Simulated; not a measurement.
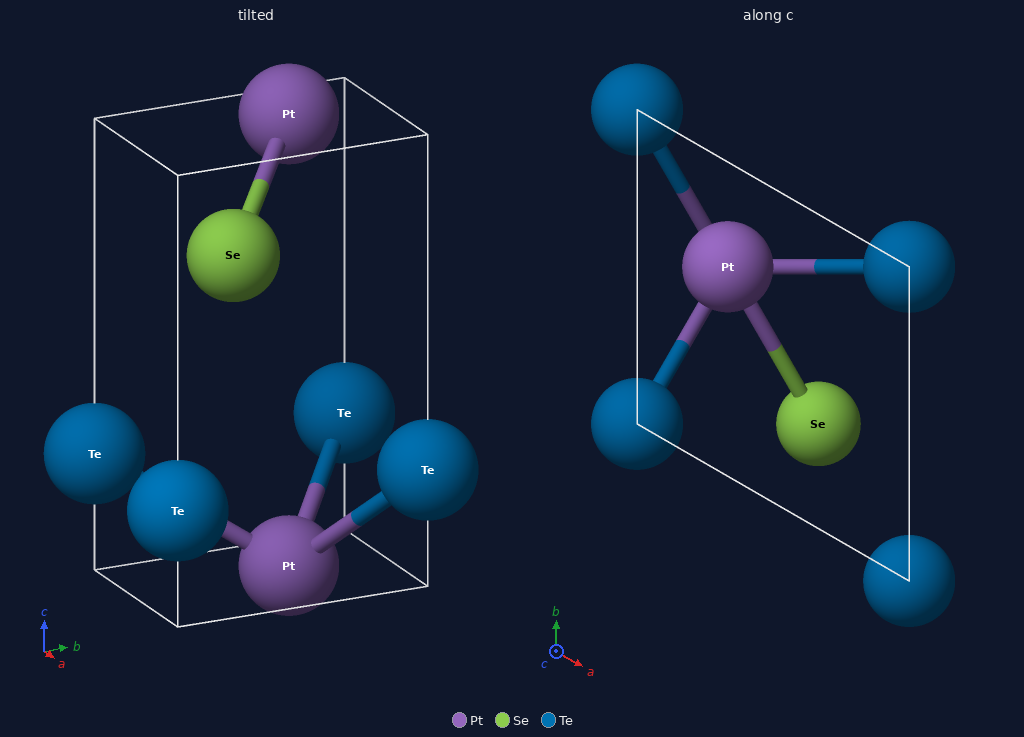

This ball-and-stick model is shown slightly off an axis and along the c axis. The edges of the conventional unit cell are marked.

Unit-cell dimensions: a = 3.95 Å, b = 3.95 Å, c = 5.22 Å, α = 90.00°, β = 90.00°, γ = 120.00°.

Pairs joined by sticks: Pt–Se up to 3.28 Å, Pt–Te up to 3.37 Å (cut-off distances).

Question: Formula?

Answer: TePtSe. The cell holds 1 Te, 1 Pt, 1 Se, counting shared atoms by their share.

Question: Give the space group.

Answer: P3m1 (No. 156), with Pt on 1b, Se on 1c and Te on 1a.

Question: In how many dimensions do the bonds extend?

Answer: The contacts within bonding distance build TePtSe layers parallel to (001).

Origin of the cell: a structure listed in the Materials Project. Earlier steps of the study may have refined or changed the cell and positions. It was the input of a calculation with the program.

The PBE single point with spin-orbit coupling behind this (3 atoms in its input) took 5.7 min of wall time on 4 threads of Arm Neoverse V1, with a peak memory of 2.2 GiB. The host was shared, so the time is rough. The program was a development build.
